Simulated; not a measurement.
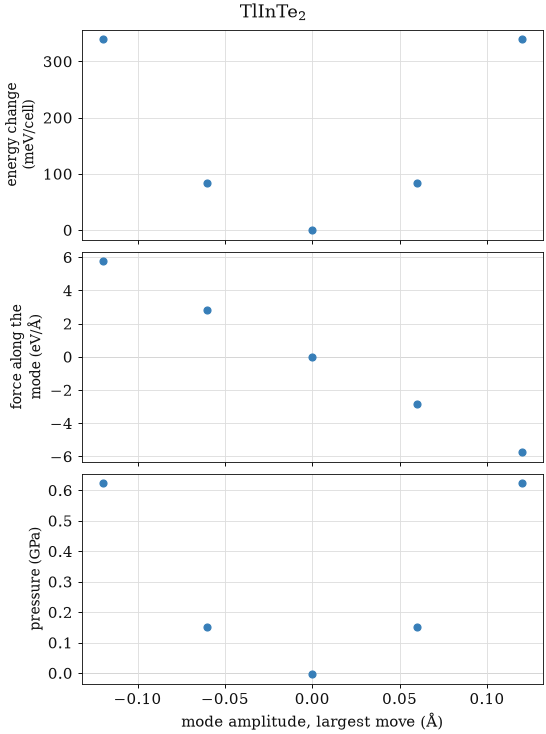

The figure shows the energy change, force along the mode and pressure against mode amplitude for TlInTe₂, space group I4/mcm (No. 140).

Starting cell:
```yaml
crystal:
  lattice:
    - [-4.22363, 4.22363, 3.59405]
    - [4.22363, -4.22363, 3.59405]
    - [4.22363, 4.22363, -3.59405]
  atoms:
    - { symbol: Tl, position: [0.25000, 0.25000, 0.00000] }
    - { symbol: Tl, position: [0.75000, 0.75000, 0.00000] }
    - { symbol: In, position: [0.75000, 0.25000, 0.50000] }
    - { symbol: In, position: [0.25000, 0.75000, 0.50000] }
    - { symbol: Te, position: [0.68444, 0.18444, 0.86888] }
    - { symbol: Te, position: [0.18444, 0.31556, 0.50000] }
    - { symbol: Te, position: [0.31556, 0.81556, 0.13112] }
    - { symbol: Te, position: [0.81556, 0.68444, 0.50000] }
```

Displacement pattern for amplitude 1 (x, y, z for each atom, in the order of the cell):
```json
{"atom": "Tl1", "x": "0.00", "y": "0.00", "z": "0.00"}
{"atom": "Tl2", "x": "0.00", "y": "0.00", "z": "0.00"}
{"atom": "In3", "x": "0.00", "y": "0.00", "z": "-1.00"}
{"atom": "In4", "x": "0.00", "y": "0.00", "z": "1.00"}
{"atom": "Te5", "x": "-0.38", "y": "-0.38", "z": "0.00"}
{"atom": "Te6", "x": "-0.38", "y": "0.38", "z": "0.00"}
{"atom": "Te7", "x": "0.38", "y": "0.38", "z": "0.00"}
{"atom": "Te8", "x": "0.38", "y": "-0.38", "z": "0.00"}
```

Computed with an electronic-structure code: a normal mode of the cell frozen into a crystal at growing amplitude, by plane-wave density functional theory with PAW datasets, free energies less that of the undisturbed cell, pressure positive in compression; scalar-relativistic. Level: PBE with D3(BJ), no spin polarisation.

wave cutoff 420 eV; k mesh 6×6×6; occupations Gaussian; smearing width 0.03 eV; k shift (0, 0, 0) (mesh steps); start relaxed.

The points at mode amplitude −0.09, −0.03, 0.06 and 0.12 follow from computed ones by symmetry.

The points at mode amplitude −0.090 Å, −0.030 Å, 0.030 Å, 0.090 Å and 0.105 Å are left out of the plot. What values does the calculation give there?

```tsv
mode amplitude, largest move (Å)	energy change (meV/cell)	force along the mode (eV/Å)	pressure (GPa)
-0.090	189.8	4.3	0.347
-0.030	20.9	1.4	0.035
0.030	20.9	-1.4	0.035
0.090	189.8	-4.3	0.347
0.105	259.2	-5.0	0.475
```

Cost: 6 of the runs behind this (PBE+D3(BJ) single point; inputs of 8 atoms) needed 12 to 19 s of wall time each (median 18 s), on 2 threads of Arm Neoverse V2. Launch command: `dft run input.yaml --threads 2 --pin off --max-ram 5120MiB --backend cpu --events-out ev --progress --plain --runs-dir out`. The hosts were shared with other jobs. The program was a development build.
